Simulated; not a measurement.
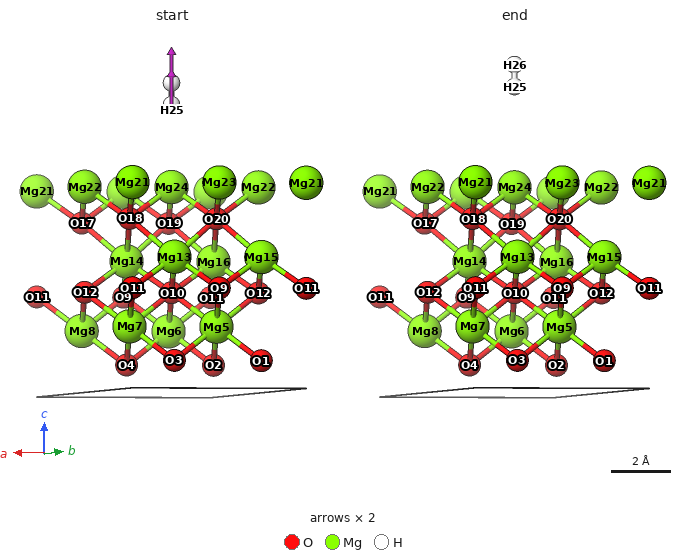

The structure of a slab of composition Mg₆HO₆ (cut from the Fm-3m phase) before (left) and after (right) a constrained relaxation, at one scale. The purple arrows give the displacements, magnified 2 times.

A ball-and-stick model of the cell of the calculation, outlined in the plane, without the vacuum (origin shifted), seen from a free direction.

Case: 1 H2 a cell, upright, over a top Mg site. The slab is the (1 1 1) face of MgO with H2 on it. 12 atoms are held fixed.

Computed with DFT PBE+D3(BJ), scalar-relativistic, plane waves, PAW. (plane-wave cutoff 420 eV; k-point mesh 3 × 3 × 1; occupations gaussian; smearing width 0.05 eV; no spin polarisation; dipole correction; atoms relaxed in a fixed cell; force threshold 0.04 eV/Å; at most 100 steps)

What changed between the two?

Answer. After 4 geometry steps the energy has fallen by 41.0 meV per cell of the calculation. The largest force component left free by the constraints goes from 0.22 to 0.0076 eV/Å. The largest moves, 0.62 Å, are those of H25 and H26. H26 goes along the normal (+c). By element the largest moves are H 0.62 Å, Mg 0.01 Å. O stays in place. The cell stays as it was.

Limits of the set-up: the periodic images lie only 6.0 Å apart, so the values are limited by the cell's size.

Timing: the PBE+D3(BJ) relaxation behind this (26 atoms in its input) took 60 s of wall time on 4 threads of Arm Neoverse V1, with a peak memory of 1.4 GiB. Launch command: `dft run input.yaml --threads 4 --pin off --max-ram 10240MiB --backend cpu --events-out ev --progress --plain --runs-dir out`. The host was shared with other jobs. The program was a development build.
